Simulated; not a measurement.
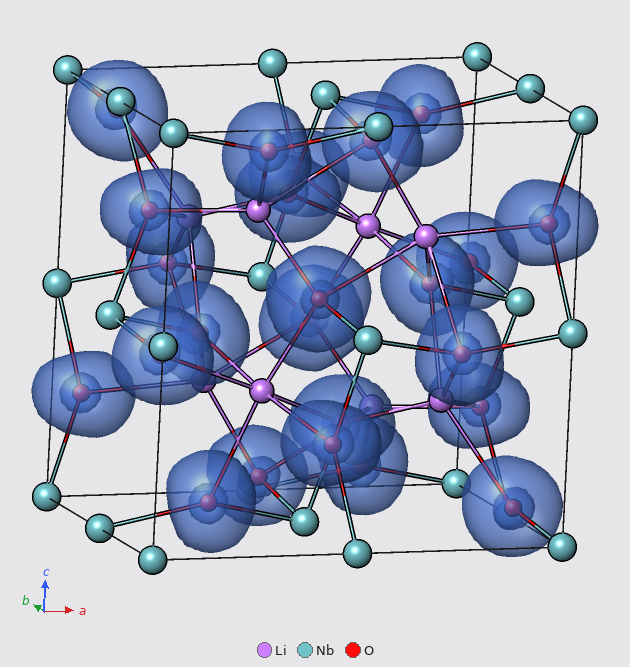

Figure 1: Li8Nb7O24 (cell with a defect). Isosurface of the ELF at 0.7 (blue), seen at an oblique angle. Core shells and regions of very low density are left out. Sticks mark near contacts.

Spin-polarised.

These are results of an electronic-structure code, DFT PBE, scalar-relativistic, plane waves, PAW, not measurements.

In a PAW calculation such maps are meaningful between the atoms, not at the nuclei.

Input

```
crystal:
  lattice:
    - [-5.2230013853, -3.0155012558, 4.5982845429]
    - [5.2230013853, -3.0155012558, 4.5982845429]
    - [0.0, 6.0310025116, 4.5982845429]
  atoms:
    - { symbol: Li, position: [0.3361622938, 0.3361622938, 0.3361622938] }
    - { symbol: Li, position: [0.7020716924, 0.6925555075, 0.2344653853] }
    - { symbol: Li, position: [0.6925555075, 0.2344653853, 0.7020716924] }
    - { symbol: Li, position: [0.2344653853, 0.7020716924, 0.6925555075] }
    - { symbol: Li, position: [0.6638377062, 0.6638377062, 0.6638377062] }
    - { symbol: Li, position: [0.2979283076, 0.3074444925, 0.7655346147] }
    - { symbol: Li, position: [0.3074444925, 0.7655346147, 0.2979283076] }
    - { symbol: Li, position: [0.7655346147, 0.2979283076, 0.3074444925] }
    - { symbol: Nb, position: [0.0, 0.0, 0.5] }
    - { symbol: Nb, position: [0.0, 0.5, 0.0] }
    - { symbol: Nb, position: [0.5, 0.0, 0.0] }
    - { symbol: Nb, position: [0.0, 0.5, 0.5] }
    - { symbol: Nb, position: [0.5, 0.0, 0.5] }
    - { symbol: Nb, position: [0.5, 0.5, 0.0] }
    - { symbol: Nb, position: [0.0, 0.0, 0.0] }
    - { symbol: O, position: [0.5626257401, 0.4398880068, 0.2382835247], spin: 0.167 }
    - { symbol: O, position: [0.0564170546, 0.9416230037, 0.2498599614] }
    - { symbol: O, position: [0.0699913325, 0.4491047663, 0.7505165956] }
    - { symbol: O, position: [0.5570168905, 0.9386915386, 0.7521725399] }
    - { symbol: O, position: [0.4398880068, 0.2382835247, 0.5626257401], spin: 0.167 }
    - { symbol: O, position: [0.9386915386, 0.7521725399, 0.5570168905] }
    - { symbol: O, position: [0.9416230037, 0.2498599614, 0.0564170546] }
    - { symbol: O, position: [0.4491047663, 0.7505165956, 0.0699913325] }
    - { symbol: O, position: [0.4373742599, 0.5601119932, 0.7617164753], spin: 0.167 }
    - { symbol: O, position: [0.9435829454, 0.0583769963, 0.7501400386] }
    - { symbol: O, position: [0.9300086675, 0.5508952337, 0.2494834044] }
    - { symbol: O, position: [0.4429831095, 0.0613084614, 0.2478274601] }
    - { symbol: O, position: [0.7617164753, 0.4373742599, 0.5601119932], spin: 0.167 }
    - { symbol: O, position: [0.2494834044, 0.9300086675, 0.5508952337] }
    - { symbol: O, position: [0.2478274601, 0.4429831095, 0.0613084614] }
    - { symbol: O, position: [0.7501400386, 0.9435829454, 0.0583769963] }
    - { symbol: O, position: [0.5601119932, 0.7617164753, 0.4373742599], spin: 0.167 }
    - { symbol: O, position: [0.0613084614, 0.2478274601, 0.4429831095] }
    - { symbol: O, position: [0.0583769963, 0.7501400386, 0.9435829454] }
    - { symbol: O, position: [0.5508952337, 0.2494834044, 0.9300086675] }
    - { symbol: O, position: [0.2382835247, 0.5626257401, 0.4398880068], spin: 0.167 }
    - { symbol: O, position: [0.7505165956, 0.0699913325, 0.4491047663] }
    - { symbol: O, position: [0.7521725399, 0.5570168905, 0.9386915386] }
    - { symbol: O, position: [0.2498599614, 0.0564170546, 0.9416230037] }
  host:
    lattice:
      - [2.6115006926, 1.5077506279, 4.5982845429]
      - [-2.6115006926, 1.5077506279, 4.5982845429]
      - [0.0, -3.0155012558, 4.5982845429]
    atoms:
      - { symbol: Li, position: [0.25, 0.25, 0.25] }
      - { symbol: Li, position: [0.75, 0.75, 0.75] }
      - { symbol: Nb, position: [0.5, 0.5, 0.5] }
      - { symbol: Nb, position: [0.0, 0.0, 0.0] }
      - { symbol: O, position: [0.1303704233, 0.3696295767, 0.75] }
      - { symbol: O, position: [0.3696295767, 0.75, 0.1303704233] }
      - { symbol: O, position: [0.8696295767, 0.6303704233, 0.25] }
      - { symbol: O, position: [0.25, 0.8696295767, 0.6303704233] }
      - { symbol: O, position: [0.6303704233, 0.25, 0.8696295767] }
      - { symbol: O, position: [0.75, 0.1303704233, 0.3696295767] }
basis:
  ecutwfc: 420
  xc_grid: 2
kpoints:
  mp_grid: { grid: [2, 2, 2], shift: [0.5, 0.5, 0.5] }
hamiltonian:
  xc: pbe
scf:
  occupations: { method: gaussian, width: 0.01 }
output:
  forces: true
  stress: false
  eigenvalues: true
  populations: true
  charged_corrections: { defect_position: [0.5, 0.5, 0.5] }
  write_density: true
  write_potential: true
  elf: true
  volumetric_format: npy
magnetization:
  spin_polarized: true
relax:
  adjacent_minimum: "off"
  f_tol: 0.025
  max_steps: 45
```

Command:

```sh
dft run input.yaml --threads 4 --pin off --max-ram 10240MiB --backend cpu --events-out ev --progress --plain --runs-dir out
```

Q: What do the ELF domains correspond to?

A: The surface consists of 24 regions wrapped around O (the valence shell of each), counted in one cell of 39 atoms. Regions shared between cells count once. Along the contacts the grid gives the following. Li–O (1.91 Å): the ELF peaks at about 0.85 in the valence shell of O, 0.6 Å from its nucleus, and falls to about 0 next to Li (a largely ionic contact). Nb–O (1.92 Å): the ELF peaks at about 0.75 in the valence shell of O, 0.6 Å from its nucleus, and drops to about 0.25 between the two atoms (no localised pair shows between them).

Time and hardware: the PBE relaxation behind this (39 atoms in its input) took 12 s (wall time) on 4 threads of Intel Xeon 6975P-C (Granite Rapids), with a peak memory of 1.7 GiB. The machine was shared with other jobs. The program was a development build.
